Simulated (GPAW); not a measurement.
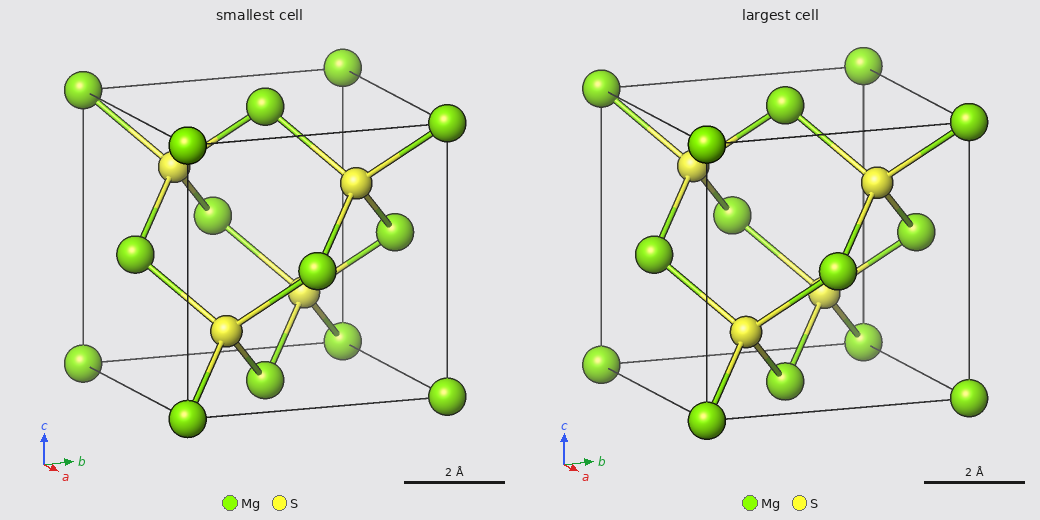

MgS, zinc blende type, space group F-43m (No. 216), relaxed (cell and atoms, zero pressure) with five choices of dispersion term on top of PBEsol; the smallest and the largest of the relaxed conventional cells are drawn to one scale (sticks follow a distance rule). The start was a structure listed in the Materials Project. It needn't be the stable form of this composition.

Alike in all runs: GPAW 26.7.0; functional PBEsol; potentials PAW data sets generated in the run's folder for this functional; cutoff 800 eV; k mesh 8 × 8 × 8 on the run's cell of 2 atoms; occupations fermi-dirac, width 0.05 eV; no spin polarisation; no spin-orbit coupling.

| level | volume (Å³/atom) | a (Å) | gap (eV) |
| --- | --- | --- | --- |
| D3(BJ)-ATM | 22.00 | 5.604 | 3.44 |
| D4 | 22.23 | 5.624 | 3.39 |
| D3(BJ) | 21.93 | 5.598 | 3.46 |
| none | 22.59 | 5.654 | 3.31 |
| D3 | ? | ? | ? |

What does D3 give?

Volume 22.06 Å³/atom; a 5.609 Å; gap 3.43 eV. That is between D3(BJ)-ATM and D4 in volume.

Order the levels by the relaxed volume, smallest first.

D3(BJ) (21.93 Å³/atom), D3(BJ)-ATM (22.00 Å³/atom), D3 (22.06 Å³/atom), D4 (22.23 Å³/atom), none (22.59 Å³/atom). Rows within a few tenths of a per cent can't be told apart.

Gaps are the least found among the computed k-points, which can miss the band edges.

Caveat: the grids may change between steps; semilocal functionals give gaps below the measured ones.

Time and hardware: 5 timed runs behind this (inputs of 2 atoms) took 56 s to 1.9 min of wall time each (median 61 s), on one thread of Arm Neoverse V1. For example: PBEsol cell relaxation, 56 s; PBEsol+D3 cell relaxation, 60 s; PBEsol+D3(BJ) cell relaxation, 61 s; PBEsol+D4 cell relaxation, 1.9 min. This isn't a like-for-like benchmark. The hosts were shared with other jobs.
